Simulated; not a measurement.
Consider GeSe (slab).

Input

```
crystal:
  lattice:
    - [3.8771477991, 0.0, 0.0]
    - [0.0, 4.536858567, 0.0]
    - [0.0, 0.0, 28.9473395374]
  atoms:
    - { symbol: Ge, position: [0.75, 0.8781779773, 0.2590911676] }
    - { symbol: Se, position: [0.25, 0.4985639644, 0.2672177615] }
    - { symbol: Se, position: [0.75, 0.9985639644, 0.3464802304] }
    - { symbol: Ge, position: [0.25, 0.3781779773, 0.3546068242] }
    - { symbol: Ge, position: [0.75, 0.6218220227, 0.4522421717] }
    - { symbol: Se, position: [0.25, 0.0014360356, 0.4603687656] }
    - { symbol: Se, position: [0.75, 0.5014360356, 0.5396312344] }
    - { symbol: Ge, position: [0.25, 0.1218220227, 0.5477578283] }
    - { symbol: Ge, position: [0.75, 0.8781779773, 0.6453931758] }
    - { symbol: Se, position: [0.25, 0.4985639644, 0.6535197696] }
    - { symbol: Se, position: [0.75, 0.9985639644, 0.7327822385] }
    - { symbol: Ge, position: [0.25, 0.3781779773, 0.7409088324] }
basis:
  ecutwfc: 420
kpoints:
  mp_grid: { grid: [7, 6, 1] }
hamiltonian:
  xc: pbe
scf:
  occupations: { method: gaussian, width: 0.05 }
output:
  forces: true
  stress: true
  eigenvalues: true
  write_density: true
  write_potential: true
  elf: true
  volumetric_format: npy
efield:
  axis: 3
  dipole_correction: true
  ramp_width: 0.04
```

Launched as:

```sh
dft run input.yaml --threads 1 --pin off --max-ram 2560MiB --backend cpu --events-out ev --progress --plain --runs-dir out
```

Theory: DFT PBE, scalar-relativistic, plane waves, PAW.

What can the converged valence pseudo-density and electron localisation function tell about the bonding?

Answer. Ge–Se (2.59 Å): the density is about 0.44 e/Å³ at the midpoint, with its minimum of 0.39 e/Å³ about 1.1 Å from Ge; the ELF is about 0.70 at the midpoint.

Does the calculation give a band gap?

Answer. It is gapped, with a Kohn–Sham gap of 1.1 eV on the k-point mesh, an upper bound to the gap of this method.

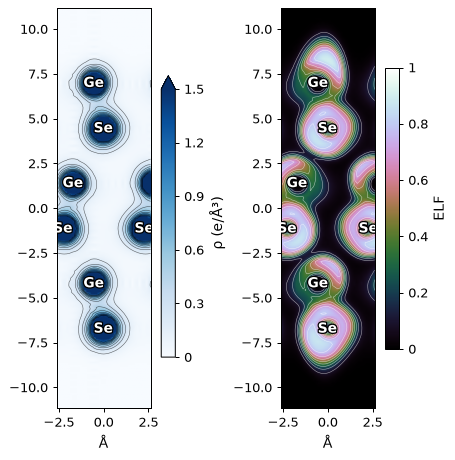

Computed valence pseudo-density and electron localisation function on the (100) plane of the calculation cell, a cut from vacuum to vacuum, in this order. 

Core electrons are frozen (PAW), and the valence fields are smoothed inside the atomic spheres.

Run time: the PBE single point behind this (12 atoms in its input) took 2.5 min of wall time on one thread of Arm Neoverse V1, with a peak memory of 0.99 GiB. The host was shared, so the time is rough. The program was a development build.
